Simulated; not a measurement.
Here is a crystal structure:

```cif
data_structure
_symmetry_space_group_name_H-M 'P 1'
_symmetry_Int_Tables_number 1
_cell_length_a 4.1304
_cell_length_b 4.1304
_cell_length_c 4.1304
_cell_angle_alpha 90.000
_cell_angle_beta 90.000
_cell_angle_gamma 90.000
_cell_volume 70.47
loop_
_atom_site_label
_atom_site_type_symbol
_atom_site_fract_x
_atom_site_fract_y
_atom_site_fract_z
_atom_site_occupancy
Ti1 Ti 0.50000 0.50000 0.00000 1
Ti2 Ti 0.50000 0.00000 0.50000 1
Ti3 Ti 0.00000 0.50000 0.50000 1
Al1 Al 0.00000 0.00000 0.00000 1
C1 C 0.50000 0.50000 0.50000 1
```

Q: What would you see if this were drawn?

A: The stoichiometry is Ti$_{3}$AlC. It is primitive cubic, space group Pm-3m (No. 221). Its structure type: cubic antiperovskite. With Z = 1, the cell contains 3 Ti, 1 Al, 1 C. Within bonding distance, the neighbour counts come to Ti 14, Al 12 and C 6.

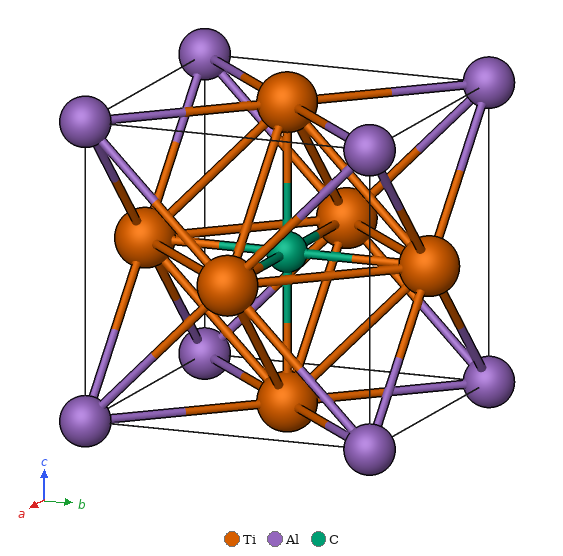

The figure gives a ball-and-stick picture of the atoms, viewed slightly off an axis. The conventional unit cell is outlined; an atom on or near a face, edge or corner is repeated at each equivalent position.

Origin of the cell: a structure listed in the Materials Project. The final geometry of a relaxation with the program, DFT PBE+D3(BJ), scalar-relativistic, plane waves, PAW is shown.

Cost: the PBE+D3(BJ) cell relaxation behind this (5 atoms in its input) took 11 s (wall time) on one thread of Intel Xeon 6975P-C (Granite Rapids), with a peak memory of 0.41 GiB. Launch command: `dft run input.yaml --threads 1 --pin off --max-ram 2560MiB --backend cpu --events-out ev --progress --plain --runs-dir out`. The host was shared, and the program was a development build.
